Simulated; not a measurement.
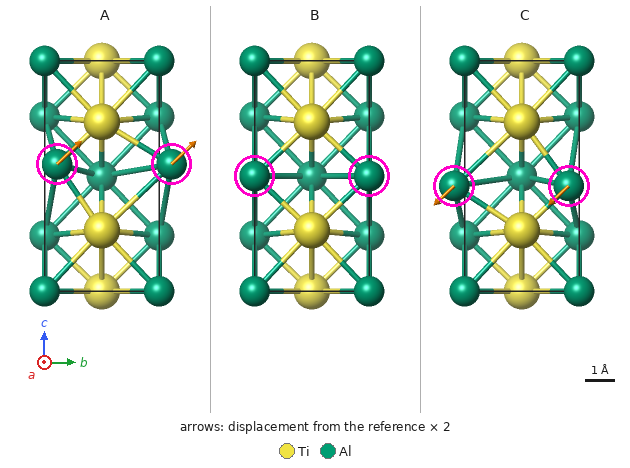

Crystalline Ti3Al5 (Pmmm): an Al atom (one in each cell of 8 atoms) is moved towards the nearest copy of atom 1 (Ti) at 2.756 Å, all else fixed. Style: ball-and-stick. Shown: the cell of the calculation, along the a axis. The ringed atoms are those of the scanned coordinate. Orange arrows: displacements from the reference.

Level of theory: DFT PBEsol, scalar-relativistic, plane waves, PAW. Set-up: plane-wave cutoff 420 eV; k-point mesh 10 × 10 × 6; occupations gaussian; smearing width 0.15 eV; no spin polarisation. Energies (free energies at the smearing named) are counted from the relaxed crystal.

Order these geometries by energy, lowest first.

Lowest first: B (the displacement 0.00 Å, 0 meV/cell), C (the displacement 0.50 Å, 1194 meV/cell), A (the displacement −0.60 Å, 1804 meV/cell). Over the whole scan: the lowest computed point lies at the displacement 0.00 Å (0 meV/cell). The curvature at zero is about 8.7 eV/Å². The well is symmetric. At the highest point the shortest interatomic distance is 2.16 Å, against 2.71 Å in the reference. The distortion takes the space group from Pmmm to Pm.

Run times: 7 of the runs behind this (PBEsol single point; inputs of 8 atoms) took 21 to 49 s of wall time each (median 37 s), on 2 threads of Arm Neoverse V2. Launch command: `dft run input.yaml --threads 2 --pin off --max-ram 5120MiB --backend cpu --events-out ev --progress --plain --runs-dir out`. The hosts were shared, and the program was a development build.
